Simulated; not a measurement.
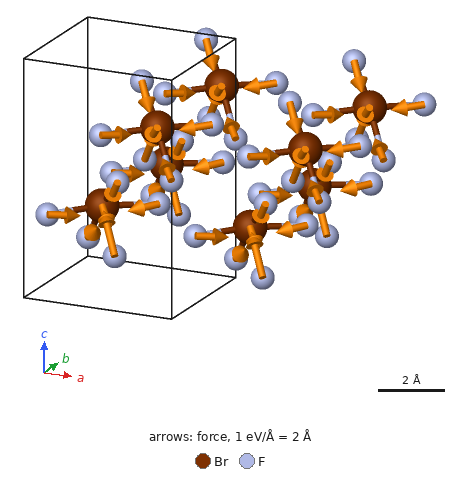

Starting geometry of solid BrF$_{5}$ (set up in Cmc2_1) with the computed forces as orange arrows. The picture is a ball-and-stick view of the cell of the calculation, repeated 2 × 2 × 1 with one cell outlined, seen slightly off an axis.

Case: relaxed again at another level of theory.

Theory: DFT r2SCAN, scalar-relativistic, plane waves, PAW. Settings: plane-wave cutoff 500 eV; k-point mesh 4 × 4 × 4; occupations gaussian; smearing width 0.02 eV; no spin polarisation; cell and atoms relaxed; force threshold 0.02 eV/Å; at most 50 steps.

What follows when this structure is relaxed?

It isn't relaxed: the largest force vector, on F atoms, is 0.78 eV/Å. The final displacements have little in common with the starting forces (cosine between the two patterns −0.06). After 9 accepted moves (11 points after the start) the energy has fallen by 10.5 meV per atom. The largest force component goes from 0.59 to 0.0021 eV/Å. Pressure: −3.02 GPa at the start and 0.00 GPa at the end. The SCF was repeated twice at an unchanged geometry on a basis and grid sized afresh for the cell, which shifted the energy by 1.5 meV per atom at most. The largest moves relative to the cell, 0.26 Å, are those of F atoms. Largest moves by element: F 0.26 Å, Br 0.03 Å. The drawn cell changes as follows: a = b 5.164 → 4.855 Å (−6.0 %), c 7.607 → 7.901 Å (+3.9 %), γ 96.0° → 96.2°; the volume changes by −8.2 %. Some distances before and after: Br–F 1.861 → 1.826 Å, Br–F 1.744 → 1.717 Å, Br–F 1.816 → 1.791 Å, Br–F 1.800 → 1.776 Å. Bond angles that change, for instance: F–Br–F 172.1° → 169.8°. The space group stays Cmc2_1 (No. 36). The run took 2.2 min on 2 threads of INTEL(R) XEON(R) PLATINUM 8581C CPU @ 2.30GHz (Emerald Rapids), with other jobs on the host, peak memory 0.92 GiB.
